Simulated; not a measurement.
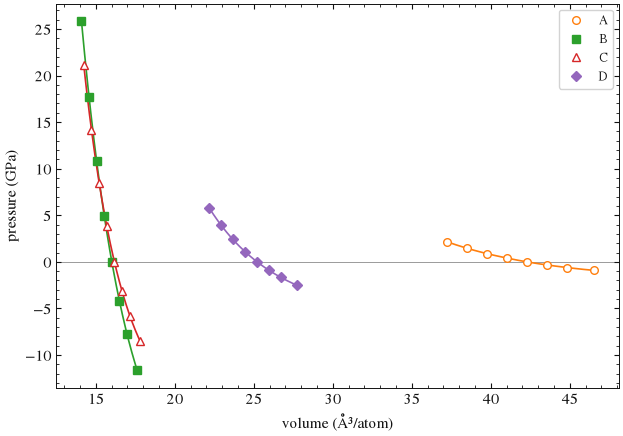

The picture above shows the pressure against volume, with one curve for each compound, for CsBr, MgTl, TiPd and ZnAu (all in space group Pm-3m (No. 221)). The labels are replaced by letters.

Method: third-order Birch-Murnaghan fit to density functional energies at scaled volumes of the given relaxed cell, shape and atoms relaxed at each volume (as far as symmetry leaves them free); energies count from the fitted minimum; plane waves with PAW datasets, Γ-centred k mesh. Level: PBE, no spin polarisation.

- wave cutoff: 420 eV
- occupations: Gaussian

**Which letter stands for which compound?**

A: CsBr; B: TiPd; C: ZnAu; D: MgTl.

Time and hardware: 32 of the runs behind this (inputs of 2 atoms) took 1.4 to 25 s of wall time each (median 3.9 s), on one thread of Arm Neoverse V1. The hosts were shared, and the program was a development build.
